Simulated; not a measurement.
**TiBO₃: densities and their changes**

Space group R-3c; not relaxed (largest force 0.8 eV/Å); the calculation finds a residual pressure of about 4 GPa at this fixed cell. Effective Hubbard U: 4.0 eV on Ti d.

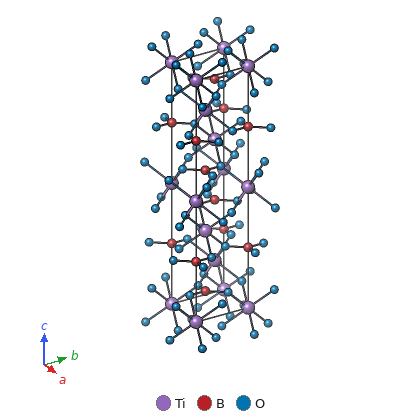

The conventional cell.

Input file:

```
crystal:
  lattice:
    - [-2.33615, 4.0463304941, 0.0]
    - [-4.6723, 0.0, 0.0]
    - [-2.33615, 1.3487768314, 4.9831333333]
  atoms:
    - { symbol: Ti, position: [0.0, 0.0, 0.0] }
    - { symbol: Ti, position: [0.5, 0.5, 0.5] }
    - { symbol: B, position: [0.75, 0.75, 0.75] }
    - { symbol: B, position: [0.25, 0.25, 0.25] }
    - { symbol: O, position: [0.45163, 0.04837, 0.75] }
    - { symbol: O, position: [0.75, 0.45163, 0.75] }
    - { symbol: O, position: [0.04837, 0.75, 0.75] }
    - { symbol: O, position: [0.54837, 0.95163, 0.25] }
    - { symbol: O, position: [0.25, 0.54837, 0.25] }
    - { symbol: O, position: [0.95163, 0.25, 0.25] }
basis:
  ecutwfc: 420
  fft_grid_basis: typed
kpoints:
  mp_grid: { grid: [6, 6, 6] }
hamiltonian:
  xc: pbe
  hubbard: { sites: [{ species: Ti, l: d, u_eff: 4.0 }] }
  pseudopotentials: { kind: paw }
scf:
  occupations: { method: gaussian, width: 0.05 }
output:
  forces: true
  stress: true
  eigenvalues: true
  bader: true
  write_density: true
  volumetric_format: npy
  elf: true
```

Run with:

```sh
dft run input.yaml --threads 2 --pin off --max-ram 4096MiB --backend cpu --events-out ev --progress --plain --runs-dir out
```

The picture shows the conventional cell (a = 4.67 Å, b = 4.67 Å, c = 14.95 Å, α = 90.00°, β = 90.00°, γ = 120.00°).

Level of theory: DFT PBE+U, scalar-relativistic, plane waves, PAW.

Core electrons are frozen (PAW), so the maps are meaningful between the atoms, not at the nuclei.

### 1. Bonding charge

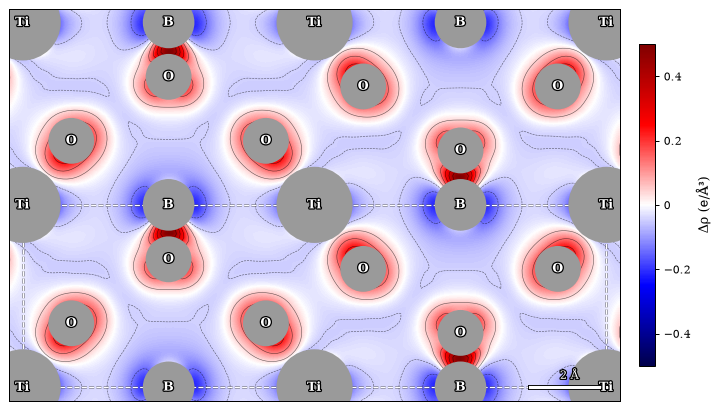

*Bonding charge density, ρ(crystal) − Σ ρ(neutral atoms): a map on the (11̄0) plane of the conventional cell, with grey discs over the atomic cores. Cores are masked to 1.0 Å (Ti), 0.7 Å (B) and 0.6 Å (O).*

Q: Where does charge go when the atoms form this crystal?

A: B–O (1.39 Å): Δρ is +0.51 e/Å³ at the midpoint (inside or at the edge of a masked core, so read it with care).
- O–Ti (2.06 Å): Δρ is +0.06 e/Å³ at the midpoint (close to a masked core, so read it with care).
- B–Ti (2.97 Å): Δρ is +0.03 e/Å³ at the midpoint (this contact isn't in the plane drawn).
- Over the whole cell, outside the masked cores, the largest gain lies in the shortest B–O contact, between the masked cores, and the largest loss lies at the edge of the masked core of B.
- The rearranged charge, half the integral of |Δρ|, is about 0.28 e an atom.
- Bader charges: Ti +2.12, B +2.34 and O −1.49 e.

### 2. One group of states

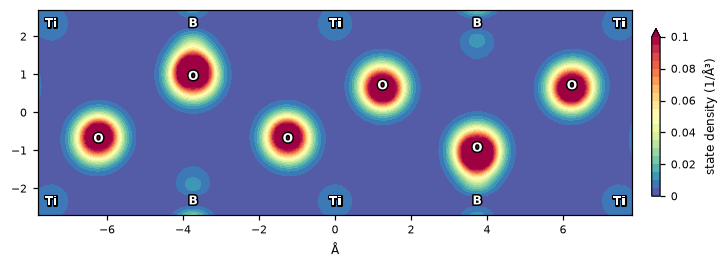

Density of the Kohn–Sham states from −21.7 to −20.9 eV about the Fermi level (a separate group of bands (semicore or deep states)), scaled to one electron a cell: a map on the (11̄0) plane of the conventional cell.

Q: What is the character of these states?

A: Löwdin projections on the PAW files' atomic orbitals give O 2s (75 %) and B 2p (20 %).
- In space (atomic cells sized by Bader volumes) the density divides as O over 95 %, Ti little and B little. The two measures disagree here: the projection uses a minimal set of atomic orbitals, while the spatial cells share out diffuse density by volume.
- The group holds 8 electrons when full, in the cell of the calculation (10 atoms).

### 3. Change of volume

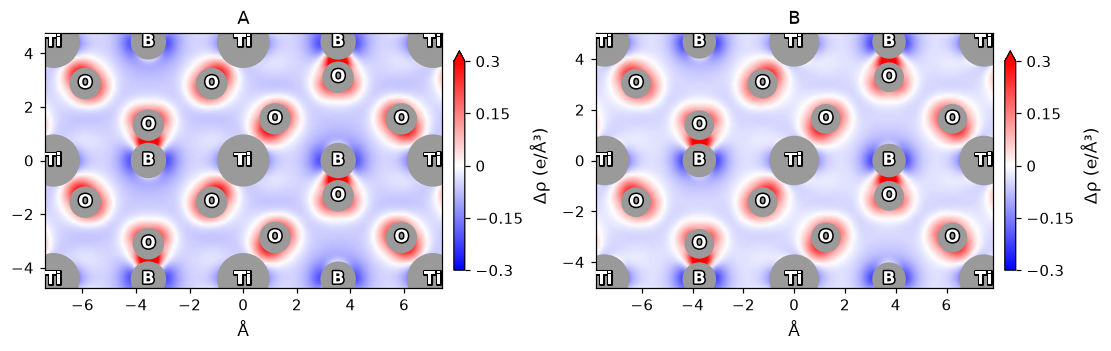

TiBO₃: deformation density on the (11̄0) plane of the conventional cell at two volumes, with the same fractional coordinates and one colour scale. Grey discs cover the cores.

Q: Which panel is the larger cell, by how much, and what changes?

A: B is the larger cell: A has 85 % of the volume of B.
- The pressure is 4 GPa in B and 54 GPa in A.
- Bader charges in B: Ti +2.12, B +2.34 and O −1.49 e; in A: Ti +2.11, B +2.37 and O −1.49 e.
- The rearranged charge is 0.28 e an atom in B and 0.28 e in A.
- The scaled cell isn't relaxed: forces reach 1.7 eV/Å.

### 4. Putting it together

The two pressures give a mean stiffness −ΔP/Δln V of about 309 GPa over this range, with the atoms held at their fractional positions.

Run times: 69 s (base cell), 9.7 s (state densities) and 82 s (scaled cell), on 2 threads of Arm Neoverse N1 (shared host).
